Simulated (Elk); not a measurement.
**Energy of YN along an even scaling of the cell**

System: YN (F-43m, 2 atoms in the cell).
Method: Kohn-Sham DFT of a periodic cell, PBEsol, APW+lo converged, no spin polarisation (Elk 11.2.3 (patched build)).

The 7 runs differ only in the geometry, by an even scaling of the cell at fixed fractional positions. The structure derives from a Materials Project entry.

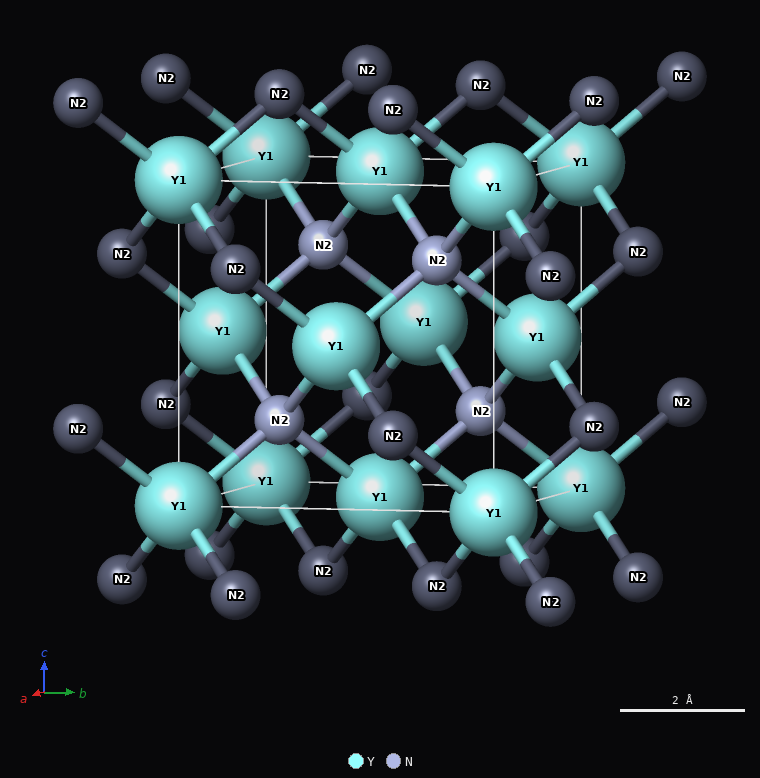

Figure 1. The structure of run 4 (ball-and-stick view of the cell 4 times as large as that of the calculation, set on its symmetry axes, seen at an oblique angle; neighbours outside the cell are drawn fainter; atoms are numbered from 1 in the order of the input). An atom can appear more than once, as a periodic image.

## Input of run 4
```
tasks
  0

xctype
  22

rgkmax
  10.0

gmaxvr
  20.0

lmaxapw
  10

lmaxo
  8

nrmtscf
  1.5

nxlo
  2

lorbcnd
  .true.

nempty
  8

epspot
  1e-06

epsengy
  1e-05

maxscl
  120

stype
  3

swidth
  0.001837466

tforce
  .true.

sppath
  './'

avec
  0.00000000000 5.00398154993 5.00398154993
  5.00398154993 0.00000000000 5.00398154993
  5.00398154993 5.00398154993 0.00000000000

atoms
  2
  'Y.in'
  1
  0.0000000000 0.0000000000 0.0000000000   0.000 0.000 0.000
  'N.in'
  1
  0.2500000000 0.2500000000 0.2500000000   0.000 0.000 0.000

ngridk
  9 9 9
```

Command:
```bash
OMP_NUM_THREADS=2 elk
```

Lattice vectors (Å) and fractional positions of run 4:
```
   0.000000    2.647993    2.647993
   2.647993    0.000000    2.647993
   2.647993    2.647993    0.000000
Y   0.000000  0.000000  0.000000
N   0.250000  0.250000  0.250000
```

Run 5 has the same physical settings and fractional positions; its lattice vectors (Å) are:
```
   0.000000    2.665530    2.665530
   2.665530    0.000000    2.665530
   2.665530    2.665530    0.000000
```

## Results, with one run withheld

| run | volume per atom (Å³) | free energy per atom, from the lowest run given (meV) | gap on the mesh (eV) |
| --- | --- | --- | --- |
| 1 | 17.453 | 3.25 | 2.16 |
| 2 | 17.825 | 0.00 | 2.10 |
| 3 | 18.196 | 2.54 | 2.05 |
| 4 | 18.567 | 10.32 | 2.00 |
| 5 | 18.939 | ? | ? |
| 6 | 19.310 | 39.60 | 1.91 |
| 7 | 19.681 | 60.24 | 1.86 |

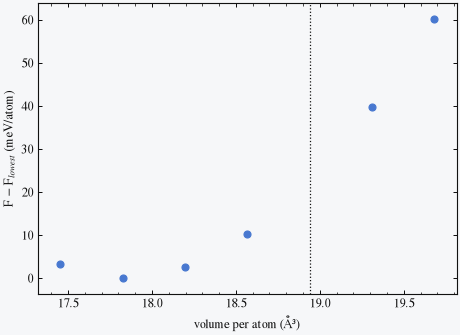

Figure 2. Free energy per atom of the runs given; the dotted line marks run 5.

What should run 5 give?

A cubic polynomial in V^(−2/3) (the Birch–Murnaghan form), fitted to the 6 runs given, misses them by at most 0.01 meV per atom. With x = V^(−2/3) − 0.14308 Å⁻², it reads F = 7.9755 − 4723.6 x + 7.0012e+05 x² − 3.2591e+05 x³ (meV per atom). At run 5 it gives 22.84 meV per atom, and the run itself gives 22.81. The fit has its minimum at 17.841 Å³ per atom, where V d²F/dV² gives 119 GPa: the bulk modulus at this level, since symmetry fixes the shape and the positions. The gap on the mesh goes, without turning, from 2.16 eV in run 1 to 1.86 eV in run 7; run 5 has 1.95 eV. These are gaps of this functional on this mesh, which can miss the band edges; they aren't the measured gap.

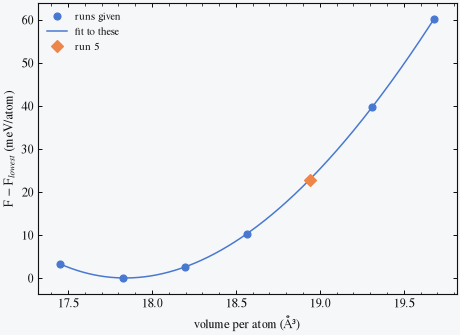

Figure 3. The fit and the withheld run.

## End of the output (run 5)
```
[...]

Charges :
 core                        :    30.00000000
 valence                     :    16.00000000
 interstitial                :    3.478107328
 muffin-tins (core leakage)
  species : 1 (Y)
   atom 1                    :    36.49766674     (  0.3528549235E-04)
  species : 2 (N)
   atom 1                    :    6.024225933     (  0.4446951163E-07)
 total in muffin-tins        :    42.52189267
 total calculated charge     :    46.00007282
 total charge                :    46.00000000
 error                       :   0.7281901031E-04

┌──────────────────────────────┐
│ Self-consistent loop stopped │
└──────────────────────────────┘

Wrote STATE.OUT

Warning : forces can be off the total's slope at a low rgkmax or by a GGA

Forces :
 species :    1 (Y)
  atom :    1
   Hellmann-Feynman          :    -0.00000000   -0.00000000    0.00000000
   IBS                       :     0.00000000    0.00000000   -0.00000000
   total force               :    -0.00000000    0.00000000   -0.00000000
   total magnitude           :     0.00000000
 species :    2 (N)
  atom :    1
   Hellmann-Feynman          :    -0.00000000    0.00000000    0.00000000
   IBS                       :     0.00000000   -0.00000000   -0.00000000
   total force               :     0.00000000   -0.00000000    0.00000000
   total magnitude           :     0.00000000
```

Warnings of the run: forces can be off the total's slope: 2 to 8 per cent in diamond at rgkmax 7 and under, 4e-4 Ha/bohr in iron by PBE: check them with a larger rgkmax.

Cost: 7 timed runs behind this (PBEsol equation of state; inputs of 2 atoms) needed 3.6 to 4.5 min of wall time each (median 4 min), on 2 threads of Arm Neoverse V2. The hosts were shared with other jobs.
